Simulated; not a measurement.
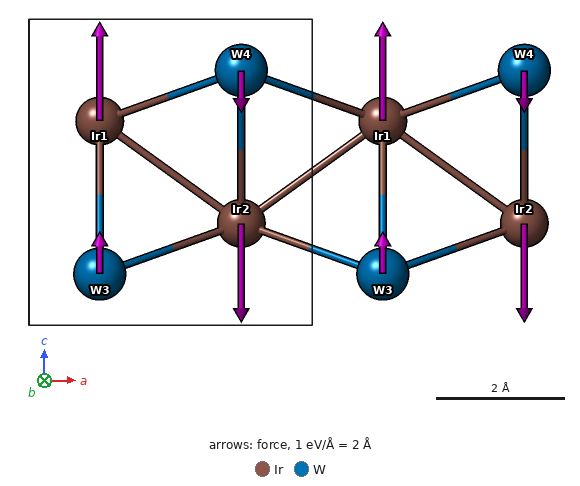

Starting geometry of crystalline IrW (set up in Pmma) with the computed forces as purple arrows. A ball-and-stick model of the cell of the calculation, repeated 2 × 1 × 1 with one cell outlined, seen along the b axis.

Case: the database's cell, atoms relaxed.

The calculation used DFT PBE, scalar-relativistic, plane waves, PAW. Settings: plane-wave cutoff 420 eV; k-point mesh 10 × 16 × 10; occupations gaussian; smearing width 0.1 eV; no spin polarisation; atoms relaxed in a fixed cell; force threshold 0.01 eV/Å; at most 40 steps.

What follows when this structure is relaxed?

Answer. It isn't relaxed: the largest force vector, on Ir atoms, is 0.79 eV/Å. The atoms end up moving mostly along the starting forces (cosine between the two patterns 0.99). The energy falls by 10.4 meV per atom in 2 accepted moves (4 points after the start). Largest force component: 0.79 eV/Å at the start, 0.0057 eV/Å at the end. The line search rejected the trial step at point 1 of the run, counted from 0. 1 step only repeated the SCF at the same geometry. The largest moves, 0.042 Å, are those of Ir1 and Ir2. Ir2 goes along −c. Largest moves by element: Ir 0.042 Å, W 0.025 Å. The cell stays as it was. Among the contacts that change: Ir1–Ir2 2.745 → 2.796 Å, W3–W4 2.745 → 2.775 Å, Ir1–W4 2.738 → 2.719 Å, Ir1–W3 2.773 → 2.788 Å. The space group stays Pmma (No. 51).

Cost: the PBE relaxation behind this (4 atoms in its input) took 83 s on one thread of Intel Xeon 6975P-C (Granite Rapids). The command was `dft run input.yaml --threads 1 --pin off --max-ram 2560MiB --backend cpu --events-out ev --progress --plain --runs-dir out`. The host was shared, so the time is rough. The program was a development build.
